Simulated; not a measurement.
Single-point calculation, with input and output: ZrO$_{2}$

- system: ZrO$_{2}$ (Fm-3m, 3 atoms in the cell)
- method: DFT, HSE06, plane waves, PAW, no spin polarisation (unnamed code)

The structure derives from an entry of the Crystallography Open Database. The geometry comes from this level: r2SCAN.

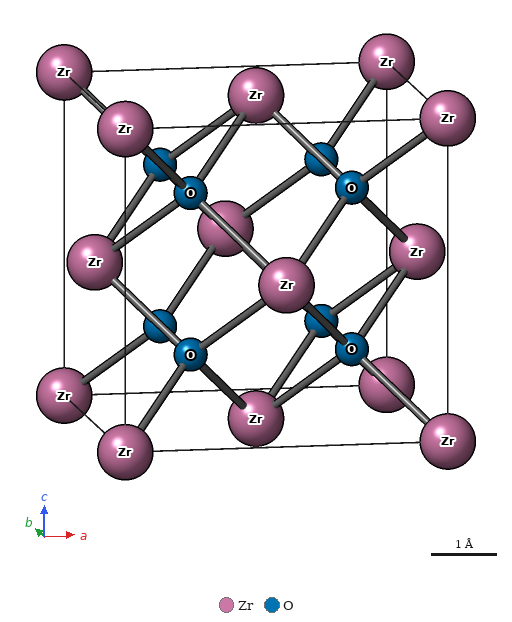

The structure (ball-and-stick view of the cell 4 times as large as that of the calculation, set on its symmetry axes, seen slightly off an axis).

### Results in brief

```csv
quantity,value
outcome,converged
space group (tolerance 0.01 Å),Fm-3m (225)
electrons treated,24
free energy,−5326.0091 eV
Fermi energy,11.158 eV
gap on the k-point mesh,4.98 eV
pressure,−2.98 GPa
largest force (length of the vector),under 0.001 eV/Å
hardware,"4 threads of Arm Neoverse V2, 24 GiB of memory available, shared host"
wall time,18 s (CPU time 67 s)
peak memory,1.1 GiB
```

### Notes

The program warns: the exchange loop's threshold is looser than advised for the stress; the SCF threshold is looser than advised for the printed stress.

### Input
```yaml
crystal:
  lattice:
    - [0.0, 2.5447136188, 2.5447136188]
    - [2.5447136188, 0.0, 2.5447136188]
    - [2.5447136188, 2.5447136188, 0.0]
  atoms:
    - { symbol: Zr, position: [0.0, 0.0, 0.0] }
    - { symbol: O, position: [0.25, 0.25, 0.25] }
    - { symbol: O, position: [0.75, 0.75, 0.75] }
kpoints:
  mp_grid: { grid: [6, 6, 6] }
  band_path:
    path:
      - [0.0, 0.0, 0.0]
      - [0.5, 0.0, 0.5]
      - [0.625, 0.25, 0.625]
      - [0.375, 0.375, 0.75]
      - [0.5, 0.5, 0.5]
      - [0.5, 0.25, 0.75]
      - [0.0, 0.5, 0.5]
    npoints: 1
hamiltonian:
  xc: hse06
scf:
  occupations: { method: fixed }
  n_extra_bands: 4
output:
  forces: true
  stress: true
  eigenvalues: true
```

Launched with:
```bash
dft run input.yaml --threads 4 --pin off --max-ram 5529MiB --backend cpu --events-out ev --progress --plain --runs-dir out
```

### What the program printed
```
Warning: output.stress: scf.convergence.dr2_threshold = 1e-7 eV (the SCF's general default) is looser than the 3e-10 eV advised for a printed stress (1e-10 eV for each atom of the cell: 3). What an SCF threshold leaves in a stress goes as its square root, and in the free energy as the threshold itself, and one threshold admits the most on a small cell: of the crystals measured, under no hybrid functional and no lock of the moments, on runs that ended without the residual-converged pass, on stresses that held no estimate of that error, the worst erred by over 100 MPa in a component at 1e-7 eV an atom and by under 5 at 1e-10. Set scf.convergence.dr2_threshold to 3e-10 eV or tighter. The threshold is an SCF's pass mark: one that does not reach it within its budget of iterations ends unconverged, or closes short of it on a stop that the run arms, and scf.convergence.dr2_threshold's page says what that costs each kind of run
Warning: output.stress: scf.exx.energy_threshold = 1e-6 eV is looser than the 3e-8 eV advised for a stress under a hybrid functional (1e-8 eV for each atom of the cell: 3). Every SCF of the exchange loop can meet its threshold on dr2 while the loop round them stops early: no threshold on dr2 bounds what that leaves in the stress. Set scf.exx.energy_threshold to 3e-8 eV or tighter. The threshold is the loop's pass mark: a loop that does not reach it within its budget of cycles ends unconverged, and scf.exx.energy_threshold's page has the law
scf.n_extra_bands = 4 over 12 filled bands (N_el = 24.0): the run solves 16 bands
Engine: dft, aarch64-unknown-linux-gnu
Pseudopotentials: kind: paw
Pseudopotential: Zr, paw, valence charge 12, recommended cutoff 420 eV (normal), Zr.paw
Pseudopotential: O, paw, valence charge 6, recommended cutoff 420 eV (normal), O.paw
Functional definition: HSE06
  parameter a = 0.25
  parameter omega = 0.11/bohr
  exchange = pbe_x - a*pbe_x_sr(omega) + a*exact_x_sr(omega)
  correlation = pbe_c
davidson cushion auto → on  (no smearing: the cushion is to keep the highest requested band from converging to the state above it; pin scf.eigensolver.cushion to override)
Crystal: 3 atoms, lattice volume = 32.957 Å³
Basis set: ecut = 420 eV, 645 PW (Γ), exchange–correlation on 50×50×50 points (8 copies of the dense FFT grid, shifted against one another)
Bands: 16, of which v1, the nominal top of the filled ones, is band 12 counted from 1 (11 counted from 0)
Symmetry: 48 space group operations
Space group: Fm-3m (ITA 225), of the structure as read, at distance tolerance 3.2e-5 Å
k-points: 16 of 216
Non-local potential: Zr, projectors of the file, l = 0: 3, l = 1: 2, l = 2: 2, l = 3: 2
Non-local potential: O, projectors of the file, l = 0: 2, l = 1: 2, l = 2: 1
PAW form: soft (Blöchl's): semilocal exchange-correlation on the pseudo side does not see the compensation charge
PAW frozen core: Zr, regenerated for the run's functional, and the local potential with it (the file was generated under x = pbe(κ = 0.804, μ = 0.2195149727645171), c = pbe(β = 0.06672455060314922))
PAW frozen core: O, regenerated for the run's functional, and the local potential with it (the file was generated under x = pbe(κ = 0.804, μ = 0.2195149727645171), c = pbe(β = 0.06672455060314922))
PAW one-centre angular grid: Zr, 590 points (default); XC on 64 Gauss nodes
PAW one-centre angular grid: O, 110 points (default); XC on 96 Gauss nodes
Initial density: superposition of atomic densities (neutral atoms: chi_scale 0, normalization atom), corrected by the library's trained network
Initial wavefunctions: pseudopotential atomic-orbital guess
Functional: x = pbe(κ = 0.804, μ = 0.2195149727645171), c = pbe(β = 0.06672455060314922), warm-up for x = pbe(κ = 0.804, μ = 0.2195149727645171) + 0.25 (exact − pbe) at short range (hse, ω = 0.20786987370883472 Å⁻¹), c = pbe(β = 0.06672455060314922); HSE06 as pw.x's `hse` composes it (authors' and Libxc's form: `xc: wpbeh`)
SCF iter   1: F=—  HF=-5323.814690 eV  |F-HF|=—  |Δ(HF+E_count)|=         —  Δρ=3.36e-3  dr2=2.88e-3  ethr=1.77e-3  ⟨swp⟩=5.8  Hψ=1152  notcnv=0
preconditioner: auto → none  [insulator: Δε(μ)=3.405 eV  Ē_g=17.272 eV  n_scr=14 (ndim 8)  ℏωp=30.3 eV  f_vac=0.022]
SCF iter   2: F=—  HF=-5323.816043 eV  |F-HF|=—  |Δ(HF+E_count)|=   1.35e-3  Δρ=3.08e-3  dr2=2.61e-3  ethr=1.20e-5  ⟨swp⟩=4.1  Hψ=915  notcnv=0
iter 3 solved again at ethr=2.60e-7 eV; its pass at ethr=1.09e-5 eV (dr2=6.24e-5 eV) is discarded
SCF iter   3: F=-5323.815455 eV  HF=-5323.815428 eV  |F-HF|=2.65e-5  |Δ(HF+E_count)|=   6.15e-4  Δρ=7.38e-4  dr2=5.80e-5  ethr=2.60e-7  ⟨swp⟩=3.1  Hψ=1279  notcnv=0
SCF 1 stopped early in 3 iterations: F = -5323.815455 eV  dr2 = 5.80e-5
  greatest PAW one-centre occupation: 0.995 electrons in one spin orbital (limit 2), on the Zr atom at site 0 (counted from 0), in its partial waves of l = 0
Initial density: handed on by an earlier stage of this run
Initial wavefunctions: those handed on with the density
Functional: x = pbe(κ = 0.804, μ = 0.2195149727645171) + 0.25 (exact − pbe) at short range (hse, ω = 0.20786987370883472 Å⁻¹), c = pbe(β = 0.06672455060314922); HSE06 as pw.x's `hse` composes it (authors' and Libxc's form: `xc: wpbeh`)
Exchange kernel: α = 0.2500, screened, ω = 0.2079 Å⁻¹, Wigner–Seitz truncation, v(0) = 1045.7138 eV·Å³, q-mesh 6×6×6, nearest image of the exchange supercell L = 21.59 Å, pair-density grid 15×15×15, without the augmentation charges, whose exchange is taken in its separable form by FFT convolution over the k-point mesh (sized by the pseudopotential files, 20×20×20 at the most), smooth part of the exact exchange by density-matrix convolution
Frozen-core exchange: fock
SCF iter   1: F=—  HF=-5326.033538 eV  |F-HF|=—  |Δ(HF+E_count)|=         —  Δρ=1.44e-2  dr2=1.09e-1  ethr=2.42e-6  ⟨swp⟩=6.1  Hψ=1292  notcnv=0
preconditioner: auto → none  [insulator: Δε(μ)=5.325 eV  Ē_g=19.897 eV  n_scr=14 (ndim 8)  ℏωp=30.3 eV  f_vac=0.022]
SCF iter   2: F=—  HF=-5326.002734 eV  |F-HF|=—  |Δ(HF+E_count)|=   3.08e-2  Δρ=1.11e-2  dr2=2.14e-2  ethr=2.42e-6  ⟨swp⟩=5.0  Hψ=1166  notcnv=0
SCF iter   3: F=—  HF=-5326.009128 eV  |F-HF|=—  |Δ(HF+E_count)|=   6.39e-3  Δρ=3.94e-3  dr2=3.39e-3  ethr=2.42e-6  ⟨swp⟩=4.0  Hψ=893  notcnv=0
SCF iter   4: F=—  HF=-5326.007884 eV  |F-HF|=—  |Δ(HF+E_count)|=   1.24e-3  Δρ=1.66e-3  dr2=6.39e-4  ethr=2.42e-6  ⟨swp⟩=3.0  Hψ=783  notcnv=0
SCF iter   5: F=—  HF=-5326.007721 eV  |F-HF|=—  |Δ(HF+E_count)|=   1.63e-4  Δρ=2.16e-4  dr2=2.01e-4  ethr=1.86e-6  ⟨swp⟩=3.0  Hψ=621  notcnv=0
SCF iter   6: F=—  HF=-5326.009352 eV  |F-HF|=—  |Δ(HF+E_count)|=   1.63e-3  Δρ=1.51e-3  dr2=6.78e-4  ethr=2.72e-8  ⟨swp⟩=5.0  Hψ=1026  notcnv=0
SCF iter   7: F=-5326.009146 eV  HF=-5326.009147 eV  |F-HF|=1.74e-6  |Δ(HF+E_count)|=   2.05e-4  Δρ=3.44e-5  dr2=5.05e-6  ethr=2.72e-8  ⟨swp⟩=5.0  Hψ=1051  notcnv=0
SCF 2 stopped early in 7 iterations: F = -5326.009146 eV  dr2 = 5.05e-6
  greatest PAW one-centre occupation: 0.993 electrons in one spin orbital (limit 2), on the Zr atom at site 0 (counted from 0), in its partial waves of l = 0
hybrid outer 1: dexx = +1.528e-2 eV, tail = 2.22e-5 eV
Exchange kernel: α = 0.2500, screened, ω = 0.2079 Å⁻¹, Wigner–Seitz truncation, v(0) = 1045.7138 eV·Å³, q-mesh 6×6×6, nearest image of the exchange supercell L = 21.59 Å, pair-density grid 15×15×15, without the augmentation charges, whose exchange is taken in its separable form by FFT convolution over the k-point mesh (sized by the pseudopotential files, 20×20×20 at the most), smooth part of the exact exchange by density-matrix convolution
Frozen-core exchange: fock
SCF iter   1: F=—  HF=-5326.009085 eV  |F-HF|=—  |Δ(HF+E_count)|=         —  Δρ=1.61e-4  dr2=8.19e-6  ethr=4.62e-7  ⟨swp⟩=3.0  Hψ=605  notcnv=0
preconditioner: auto → none  [insulator: Δε(μ)=4.983 eV  Ē_g=19.754 eV  n_scr=14 (ndim 8)  ℏωp=30.3 eV  f_vac=0.027]
SCF iter   2: F=—  HF=-5326.009082 eV  |F-HF|=—  |Δ(HF+E_count)|=   2.25e-6  Δρ=1.81e-5  dr2=1.17e-7  ethr=3.33e-8  ⟨swp⟩=3.0  Hψ=680  notcnv=0
SCF iter   3: F=—  HF=-5326.009083 eV  |F-HF|=—  |Δ(HF+E_count)|=   8.15e-7  Δρ=2.22e-5  dr2=1.76e-7  ethr=1.20e-10  ⟨swp⟩=4.0  Hψ=902  notcnv=0
SCF iter   4: F=-5326.009083 eV  HF=-5326.009083 eV  |F-HF|=2.00e-10  |Δ(HF+E_count)|=   5.34e-8  Δρ=1.46e-6  dr2=2.17e-9  ethr=1.20e-10  ⟨swp⟩=3.8  Hψ=803  notcnv=0
SCF 3 converged in 4 iterations: F = -5326.009083 eV  dr2 = 2.17e-9
  Residual-converged pass: ⟨swp⟩=3.0  Hψ=623  notcnv=0  max |occ|·‖R‖ = 2.3e-6 eV (tolerance 2.4e-6 eV)  dr2=2.17e-9  dr2_onsite=4.43e-11  max |Δocc| = 0.0e0
```

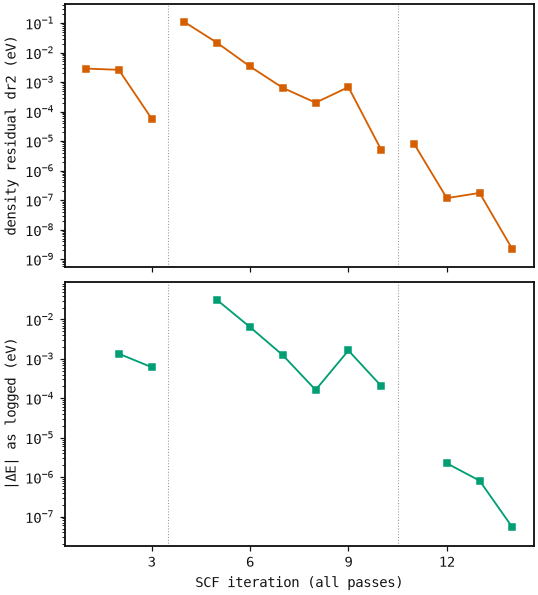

Convergence of the self-consistent field: density residual dr2 and size of the energy change against the SCF iteration. The run starts with a semilocal functional; after that each stretch between dotted lines is one SCF of the hybrid functional between two exact rebuilds of the exchange operator by the outer loop. Early passes are stopped at a loose threshold. The passes take 3, 7 and 4 iterations.

```
hybrid outer 2: dexx = +9.009e-7 eV, tail = 8.79e-9 eV, Δε = 1.29e-3 eV (about 2.64e-5 eV left of the loop's levels)
NSCF: frozen V_eff on 7 k-points
hybrid SCF converged: 2 outer / 11 inner (+3 warm-up), last move |dexx| = 9.01e-7 eV, tail = 8.79e-9 eV
Stability not checked: this state was not tested for a lower state beside it, because the functional holds exact exchange (a hybrid, or Hartree-Fock), whose exchange loop this test does not read (fock_operator; see scf.lower_state_search)
Free energy (F): -5326.009083 eV
Frozen-core exchange: fock
Harris-Foulkes:  -5326.009083 eV  (|F-HF|=2.00e-10)
Internal energy: -5326.009083 eV  (E = F + TS)
E sigma→0 (E₀):  -5326.009083 eV
Fermi energy:    11.157680 eV
--- Per-component energies (eV) ---
  E_band       = -108.195457
  E_kinetic    = 689.067492
  E_local      = -1135.813521  (includes V_loc(G=0)·N_el)
  E_nonlocal   = 167.372595
  E_hartree    = 375.426938
  E_xc         = -250.269410
  E_vxc        = -304.671029  (∫ρ·V_xc dr)
  E_exx        = -70.930970  (= α·E_x^exact, valence–valence)
  E_paw        = -3261.714037  (= ΣΔE_a)
  E_vpaw       = -133.148569  (= ΣTr[D̂ρ^β])
  E_aug_tail   = 0.004984  (compensation charges beyond the density's cutoff)
  E_ewald      = -1838.705737
  E_core_change = -0.447419  (= ΣΔE_core)
  E_smearing   = -0.000000  (= −TS)
  E_closure    = 0.000001  (closes the sum)
  Σ components = -5326.009083   (vs F -5326.009083, Δ=-9.09e-13)
--- Forces (eV/Å), atoms counted from 1 ---
  atom   1  Zr    -0.00000000    -0.00000000     0.00000000
  atom   2  O     -0.00000000    -0.00000000     0.00000000
  atom   3  O     -0.00000000    -0.00000000    -0.00000000
  max |Σ_I F_I| component: 1.73e-18 eV/Å
--- Stress (GPa, compression-positive) ---
       -2.977245       0.000000       0.000000
       -0.000000      -2.977245       0.000000
       -0.000000       0.000000      -2.977245
  P = ⅓ Tr σ = -2.9772 GPa (-29.772 kbar)
--- Band table (eV; the first three rows and the last of 16) ---
  k-point 0: bands = ["-39.7725", "-16.1688", "-16.1688", "-16.1688", "-8.7473", "-6.0324", "5.5028", "5.5028", "5.5028", "10.5685", "10.5685", "10.5685", "16.1375", "16.1375", "19.2749", "22.4828"]
  k-point 1: bands = ["-39.7594", "-16.3976", "-16.1901", "-16.1901", "-8.3371", "-6.2984", "5.7841", "5.7841", "6.2718", "9.9308", "10.1292", "10.1292", "16.5829", "16.5829", "19.9103", "21.6998"]
  k-point 2: bands = ["-39.7332", "-16.8042", "-16.2325", "-16.2325", "-7.7638", "-6.5087", "6.3598", "6.3598", "7.7425", "8.8955", "9.5224", "9.5224", "16.9332", "16.9332", "19.0841", "21.5612"]
  k-point 15: bands = ["-39.7025", "-16.8980", "-16.5606", "-16.3809", "-7.0711", "-6.6078", "5.4080", "6.8432", "8.1229", "9.0433", "9.6613", "10.9968", "16.9956", "17.6035", "18.8522", "19.5326"]
```

### File bands.tsv
```
# k_distance	band_0	band_1	band_2	band_3	band_4	band_5	band_6	band_7	band_8	band_9	band_10	band_11	band_12	band_13	band_14	band_15
# fermi_ev = 11.157680
# lock_threshold_ev = 1e-6
# [0, 0, 0] at k_distance = 0.000000
# [0.5, 0, 0.5] at k_distance = 1.234556
# [0.625, 0.25, 0.625] at k_distance = 1.671038
# [0.375, 0.375, 0.75] at k_distance = 2.427046
# [0.5, 0.5, 0.5] at k_distance = 3.183055
# [0.5, 0.25, 0.75] at k_distance = 4.056018
# [0, 0.5, 0.5] at k_distance = 5.436294
# levels_relative_to = fermi_ev
# free_energy_ev = -5326.009083
# largest_residual_norms_ev = 1.300e-4 2.905e-4 3.007e-4 3.011e-4 3.747e-4 3.199e-4 1.293e-3 1.916e-3 1.918e-3 1.575e-3 1.456e-3 1.458e-3 1.005e-3 6.554e-4 1.549e-3 2.017e-3
0.000000	-50.930198	-27.326474	-27.326474	-27.326474	-19.904963	-17.190093	-5.654876	-5.654876	-5.654876	-0.589226	-0.589226	-0.589226	4.979850	4.979850	8.117175	11.325147
1.234556	-50.860144	-28.212397	-27.535498	-27.535498	-18.477782	-17.548851	-6.374422	-3.451302	-3.451302	-1.603445	-1.603445	0.000000	5.375405	6.524590	7.505378	9.021180
1.671038	-50.861648	-28.037784	-27.752294	-27.495307	-18.268070	-17.758895	-5.717126	-3.934162	-3.341158	-2.361301	-1.308087	-0.354848	5.626016	6.503155	7.857955	8.407947
2.427046	-50.861648	-28.037784	-27.752294	-27.495307	-18.268070	-17.758895	-5.717126	-3.934162	-3.341158	-2.361301	-1.308087	-0.354848	5.626016	6.503155	7.857955	8.407947
3.183055	-50.877634	-28.145645	-27.411192	-27.411192	-18.886282	-17.481638	-4.521744	-4.521744	-2.740596	-2.716873	-1.810865	-1.810865	5.662021	5.662021	7.785755	10.349345
4.056018	-50.860140	-27.891284	-27.891284	-27.539611	-17.991763	-17.991763	-5.074427	-5.064328	-2.590023	-2.590023	-1.454838	-0.219774	6.075442	6.330670	7.969375	7.969375
5.436294	-50.860144	-28.212397	-27.535498	-27.535498	-18.477782	-17.548851	-6.374422	-3.451302	-3.451302	-1.603445	-1.603445	0.000000	5.375405	6.524590	7.505378	9.021180
```
